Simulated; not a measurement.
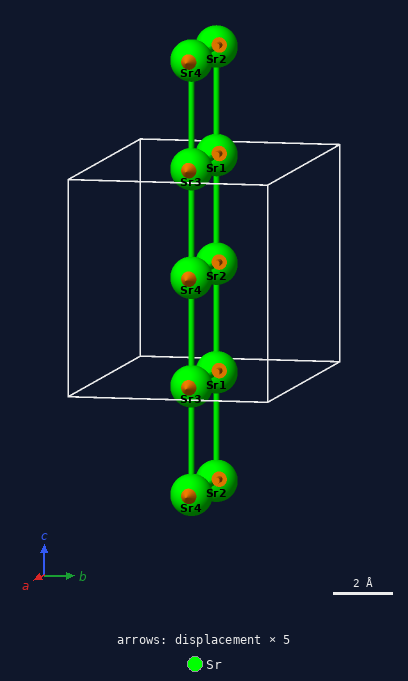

This is a relaxation of a wire of composition Sr. The starting structure is drawn; orange arrows show the displacements (the part carried along by the change of the cell is left out), magnified 5 times.

The picture is a ball-and-stick view of the cell of the calculation, with the vacuum cut short, seen slightly off an axis.

Case: ladder chain of atoms.

Computed with an electronic-structure code, DFT r2SCAN, scalar-relativistic, plane waves, PAW.

Input
```yaml
crystal:
  lattice:
    - [12.9, 0.0, 0.0]
    - [0.0, 9.3, 0.0]
    - [0.0, 0.0, 7.496248152]
  atoms:
    - { symbol: Sr, position: [0.3474600667, 0.5, 0.0], spin: 0.5 }
    - { symbol: Sr, position: [0.3474600667, 0.5, 0.5], spin: 0.5 }
    - { symbol: Sr, position: [0.6525399333, 0.5, 0.0], spin: 0.5 }
    - { symbol: Sr, position: [0.6525399333, 0.5, 0.5], spin: 0.5 }
basis:
  ecutwfc: 500
kpoints:
  mp_grid: { grid: [1, 1, 9] }
hamiltonian:
  xc: r2scan
scf:
  occupations: { method: gaussian, width: 0.05 }
output:
  forces: true
  stress: true
  eigenvalues: true
  populations: true
  write_density: true
  write_potential: true
  elf: true
  volumetric_format: npy
magnetization:
  spin_polarized: true
relax:
  adjacent_minimum: "off"
  f_tol: 0.01
  max_steps: 45
  cell: { fix: [a, b, alpha, beta, gamma], stress_tol: 0.03 }
```

Run as
```bash
dft run input.yaml --threads 2 --pin off --max-ram 5120MiB --backend cpu --events-out ev --progress --plain --runs-dir out
```

### Describe the change and its energy.

Over 5 accepted moves (6 points after the start) the energy falls by 0.433 eV per cell of the calculation. The largest force component goes from 0.2 to 0.00091 eV/Å. At 1 point the geometry stayed and the basis and grid were re-selected for the new cell (energy shift of 1.5 meV per cell of the calculation at most each time). The largest moves relative to the layer's centre, 0.18 Å, are those of Sr1, Sr2, Sr3 and Sr4. Along the periodic axis the drawn cell goes c 7.496 → 8.322 Å (+11.0 %). Among the contacts that change: Sr1–Sr2 3.748 → 4.161 Å, Sr1–Sr3 3.936 → 4.292 Å.

Limits of the set-up: the k-point mesh is coarse for a cell with partly filled bands.

Run time: the r2SCAN cell relaxation behind this (4 atoms in its input) took 4.1 min on 2 threads of Intel Xeon 6975P-C (Granite Rapids), with a peak memory of 3 GiB. The host was shared, and the program was a development build.
